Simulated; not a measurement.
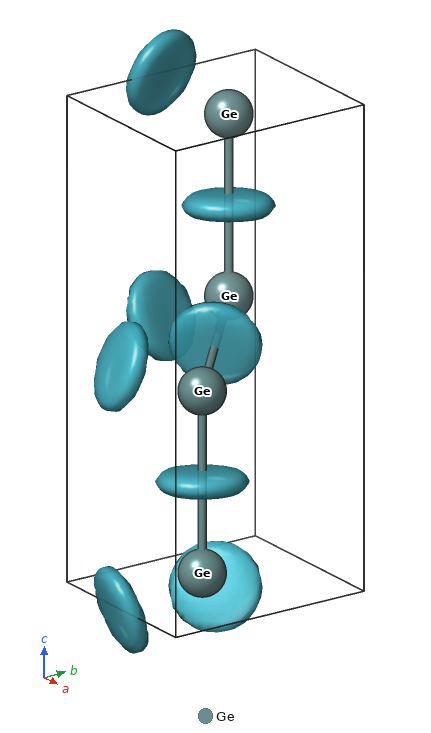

Figure. Ge. Isosurface of the electron localisation function at 0.7 (cyan), seen slightly off an axis. Core shells and regions of very low density are left out. Sticks mark near contacts.

Space group P6₃/mmc; a cell that goes back to a database of computed crystals (as listed there, or changed since), not necessarily the ambient phase.

Level of theory: DFT r2SCAN, plane waves, PAW.

In a PAW calculation such maps are meaningful between the atoms, not at the nuclei.

```
CELL_PARAMETERS angstrom
3.99759 0.00000 0.00000
-1.99879 3.46201 0.00000
0.00000 0.00000 6.59938
ATOMIC_POSITIONS crystal
Ge 0.66667 0.33333 0.06290
Ge 0.33333 0.66667 0.56290
Ge 0.66667 0.33333 0.43710
Ge 0.33333 0.66667 0.93710
```

Where are the electrons localised?

At this value the surface marks out eight regions between bonded Ge–Ge atoms (shared pairs), counted in one cell of 4 atoms. Regions shared between cells count once. Profiles from the grid: Ge–Ge (2.45 Å): the ELF peaks at about 0.80 between the atoms (localised, covalent bonding).

The run behind this (4 atoms in its input) took 21 s of wall time on one thread of Arm Neoverse N1. The host was shared, so the time is rough. The program was a development build.
